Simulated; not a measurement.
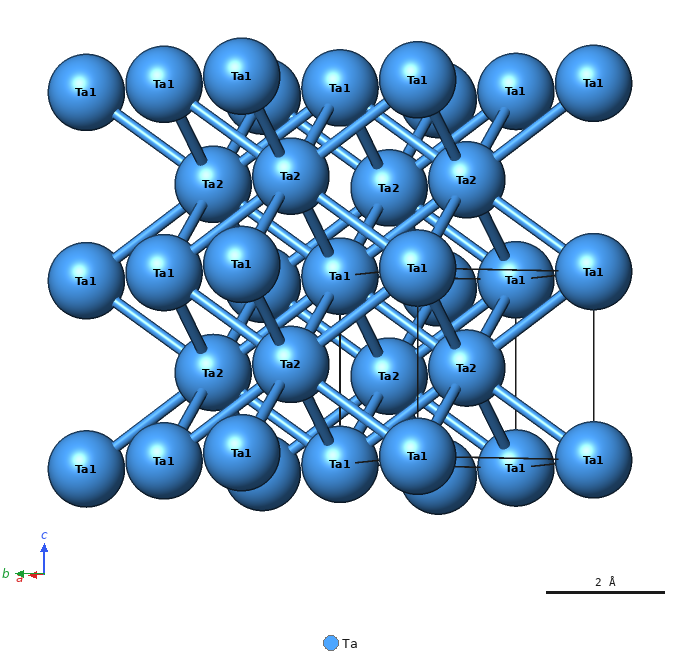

The structure (ball-and-stick view of the cell of the calculation, repeated 2 × 2 × 2, seen at an oblique angle; atoms are numbered from 1 in the order of the input). An atom can appear more than once, as a periodic image.

## Two runs on Ta

System: Ta (I4/mmm, 2 atoms in the cell).
Method of run 1: DFT PBEsol, scalar-relativistic, plane waves, PAW, no spin polarisation.

The structure derives from a Materials Project entry. Text and figures count atoms from 1; the logs count them from 0 in places.

Input, run 1:
```yaml
crystal:
  lattice:
    - [3.2804820868, 0.0, 0.0]
    - [0.0, 3.2804820868, 0.0]
    - [0.0, 0.0, 3.2148724451]
  atoms:
    - { symbol: Ta, position: [0.0, 0.0, 0.0] }
    - { symbol: Ta, position: [0.5, 0.5, 0.5] }
basis:
  ecutwfc: 420
kpoints:
  mp_grid: { grid: [16, 16, 16] }
hamiltonian:
  xc: pbesol
scf:
  occupations: { method: gaussian, width: 0.1 }
output:
  forces: true
  stress: true
  eigenvalues: true
  write_density: true
  write_potential: true
  elf: true
  volumetric_format: npy
```

Command:
```bash
dft run input.yaml --threads 1 --pin off --max-ram 2560MiB --backend cpu --events-out ev --progress --plain --runs-dir out
```

Hardware: 1 thread of Arm Neoverse V1, 24 GiB of memory available, shared host.

Output, shortened to warnings, some set-up lines, iterations and results (run 1):
```
Basis set: ecut = 420 eV, 707 PW (Γ), exchange–correlation on 48×48×48 points (8 copies of the dense FFT grid, shifted against one another)
Symmetry: 32 space group operations
k-points: 405 of 4096
Initial density: superposition of atomic densities (neutral atoms: chi_scale 0, normalization atom), corrected by the library's trained network
[...]
SCF iter   1: F=—  HF=-19612.988735 eV  |F-HF|=—  |Δ(HF+E_count)|=         —  Δρ=2.30e-3  dr2=4.96e-4  ethr=1.77e-3  ⟨swp⟩=5.1  Hψ=30063  notcnv=0
SCF iter   2: F=—  HF=-19612.988978 eV  |F-HF|=—  |Δ(HF+E_count)|=   2.43e-4  Δρ=1.23e-3  dr2=1.78e-4  ethr=1.91e-6  ⟨swp⟩=2.6  Hψ=15371  notcnv=0
SCF iter   3: F=—  HF=-19612.989054 eV  |F-HF|=—  |Δ(HF+E_count)|=   7.63e-5  Δρ=3.67e-4  dr2=2.62e-5  ethr=6.85e-7  ⟨swp⟩=2.4  Hψ=11323  notcnv=0
SCF iter   4: F=—  HF=-19612.989031 eV  |F-HF|=—  |Δ(HF+E_count)|=   2.27e-5  Δρ=1.43e-4  dr2=2.99e-6  ethr=1.01e-7  ⟨swp⟩=2.9  Hψ=12137  notcnv=0
SCF iter   5: F=—  HF=-19612.989030 eV  |F-HF|=—  |Δ(HF+E_count)|=   1.38e-6  Δρ=4.01e-5  dr2=1.75e-7  ethr=1.15e-8  ⟨swp⟩=2.5  Hψ=12399  notcnv=0
SCF iter   6: F=-19612.989030 eV  HF=-19612.989030 eV  |F-HF|=4.44e-10  |Δ(HF+E_count)|=   6.78e-8  Δρ=2.22e-6  dr2=6.27e-10  ethr=3.85e-10  ⟨swp⟩=8.3  Hψ=39495  notcnv=0
SCF 1 converged in 6 iterations: F = -19612.989030 eV  dr2 = 6.27e-10
SCF converged after 6 iterations
Free energy (F): -19612.989030 eV
Harris-Foulkes:  -19612.989030 eV  (|F-HF|=4.44e-10)
Internal energy: -19612.975483 eV  (E = F + TS)
E sigma→0 (E₀):  -19612.982256 eV
Entropy (-TS):   -0.013547 eV (-6.773 meV/atom)
Fermi energy:    19.332820 eV
--- Per-component energies (eV) ---
  E_band       = -187.195886
  E_kinetic    = 735.151145
  E_local      = -1053.850598  (includes V_loc(G=0)·N_el)
  E_nonlocal   = 36.092309
  E_hartree    = 367.685501
  E_xc         = -434.932348
  E_vxc        = -408.885628  (∫ρ·V_xc dr)
  E_paw        = -16545.659488  (= ΣΔE_a)
  E_vpaw       = -231.075047  (= ΣTr[D̂ρ^β])
  E_aug_tail   = 0.000278  (compensation charges beyond the density's cutoff)
  E_ewald      = -2717.889575
  E_core_change = 0.427293  (= ΣΔE_core)
  E_smearing   = -0.013547  (= −TS)
  E_closure    = 0.000000  (closes the sum)
  Σ components = -19612.989030   (vs F -19612.989030, Δ=0.00e0)
--- Forces (eV/Å), atoms counted from 1 ---
  atom   1  Ta     0.00000000    -0.00000000     0.00000000
  atom   2  Ta     0.00000000     0.00000000     0.00000000
  max |Σ_I F_I| component: 2.30e-29 eV/Å
--- Stress (GPa, compression-positive) ---
        3.804506      -0.000000       0.000000
        0.000000       3.804506       0.000000
        0.000000       0.000000       6.130902
  P = ⅓ Tr σ = 4.5800 GPa (45.800 kbar)
```

Run 2 used a changed input.

The two runs side by side:

```csv
quantity,run 1,run 2
outcome,converged,converged
free energy per atom (eV),−9806.4945,−9806.4372
"energy per atom, smearing taken to zero (eV)",−9806.4911,−9806.4339
gap on the mesh (eV),0.00,0.00
pressure (GPa),4.58,14.84
volume per atom (Å³),17.30,16.59
largest force (eV/Å),0.000,0.000
SCF iterations,6,6
irreducible k-points,405,405
plane waves at Γ,707,643
wall time (shared host),16 s,16 s
```

What was changed in the input?

The change (lines with − go, lines with + come):
```diff
-    - [0.0, 0.0, 3.2148724451]
+    - [0.0, 0.0, 3.0836531616]
```

With the same functional and potentials, run 2 lies 57.3 meV per atom higher. The pressure goes from 4.58 to 14.84 GPa. The volume per atom goes from 17.30 to 16.59 Å³. The number of SCF iterations is the same. The plane waves at Γ go from 707 to 643.

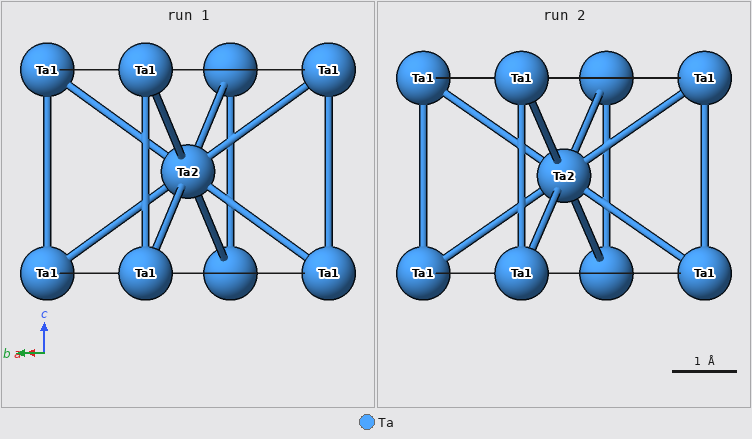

The two input geometries at one scale (ball-and-stick view of the cell of the calculation, seen at an oblique angle). No atom moves by more than 0.005 Å relative to the cell. The drawn cell changes as follows: a = b stay at 3.280 Å, c 3.215 → 3.084 Å (−4.1 %); the volume changes by −4.1 %. Among the contacts that change: Ta1–Ta1 3.215 → 3.084 Å, Ta1–Ta2 2.822 → 2.785 Å.

Output, shortened to warnings, some set-up lines, iterations and results (run 2):
```
Basis set: ecut = 420 eV, 643 PW (Γ), exchange–correlation on 48×48×48 points (8 copies of the dense FFT grid, shifted against one another)
Symmetry: 32 space group operations
k-points: 405 of 4096
Initial density: superposition of atomic densities (neutral atoms: chi_scale 0, normalization atom), corrected by the library's trained network
[...]
SCF iter   1: F=—  HF=-19612.874942 eV  |F-HF|=—  |Δ(HF+E_count)|=         —  Δρ=3.25e-3  dr2=1.54e-3  ethr=1.77e-3  ⟨swp⟩=5.1  Hψ=30573  notcnv=0
SCF iter   2: F=—  HF=-19612.874600 eV  |F-HF|=—  |Δ(HF+E_count)|=   3.42e-4  Δρ=1.77e-3  dr2=5.75e-4  ethr=5.92e-6  ⟨swp⟩=2.2  Hψ=13391  notcnv=0
SCF iter   3: F=—  HF=-19612.874499 eV  |F-HF|=—  |Δ(HF+E_count)|=   1.00e-4  Δρ=4.28e-4  dr2=3.23e-5  ethr=2.21e-6  ⟨swp⟩=2.4  Hψ=11257  notcnv=0
SCF iter   4: F=—  HF=-19612.874476 eV  |F-HF|=—  |Δ(HF+E_count)|=   2.29e-5  Δρ=1.55e-4  dr2=2.91e-6  ethr=1.24e-7  ⟨swp⟩=2.2  Hψ=11048  notcnv=0
SCF iter   5: F=-19612.874475 eV  HF=-19612.874475 eV  |F-HF|=5.55e-8  |Δ(HF+E_count)|=   1.25e-6  Δρ=2.76e-5  dr2=9.39e-8  ethr=1.12e-8  ⟨swp⟩=2.3  Hψ=11750  notcnv=0
SCF iter   6: F=-19612.874475 eV  HF=-19612.874475 eV  |F-HF|=4.65e-9  |Δ(HF+E_count)|=   3.32e-8  Δρ=7.87e-6  dr2=7.33e-9  ethr=3.61e-10  ⟨swp⟩=6.5  Hψ=43021  notcnv=0
SCF 1 converged in 6 iterations: F = -19612.874475 eV  dr2 = 7.33e-9
SCF converged after 6 iterations
Free energy (F): -19612.874475 eV
Harris-Foulkes:  -19612.874475 eV  (|F-HF|=4.65e-9)
Internal energy: -19612.861301 eV  (E = F + TS)
E sigma→0 (E₀):  -19612.867888 eV
Entropy (-TS):   -0.013174 eV (-6.587 meV/atom)
Fermi energy:    20.280493 eV
--- Per-component energies (eV) ---
  E_band       = -162.287483
  E_kinetic    = 738.673907
  E_local      = -1006.313195  (includes V_loc(G=0)·N_el)
  E_nonlocal   = 37.249594
  E_hartree    = 355.227477
  E_xc         = -436.160807
  E_vxc        = -410.489584  (∫ρ·V_xc dr)
  E_paw        = -16546.295886  (= ΣΔE_a)
  E_vpaw       = -231.861540  (= ΣTr[D̂ρ^β])
  E_aug_tail   = 0.000335  (compensation charges beyond the density's cutoff)
  E_ewald      = -2755.670017
  E_core_change = 0.427293  (= ΣΔE_core)
  E_smearing   = -0.013174  (= −TS)
  E_closure    = 0.000000  (closes the sum)
  Σ components = -19612.874475   (vs F -19612.874475, Δ=0.00e0)
--- Forces (eV/Å), atoms counted from 1 ---
  atom   1  Ta     0.00000000    -0.00000000     0.00000000
  atom   2  Ta    -0.00000000    -0.00000000     0.00000000
  max |Σ_I F_I| component: 9.86e-31 eV/Å
--- Stress (GPa, compression-positive) ---
       12.246500      -0.000000       0.000000
        0.000000      12.246500       0.000000
        0.000000       0.000000      20.028404
  P = ⅓ Tr σ = 14.8405 GPa (148.405 kbar)
```

For both runs: Spin–orbit coupling is left out, which matters for Ta. For run 2: The cell is under a pressure of 14.8 GPa at this level, so it is not at its equilibrium volume.
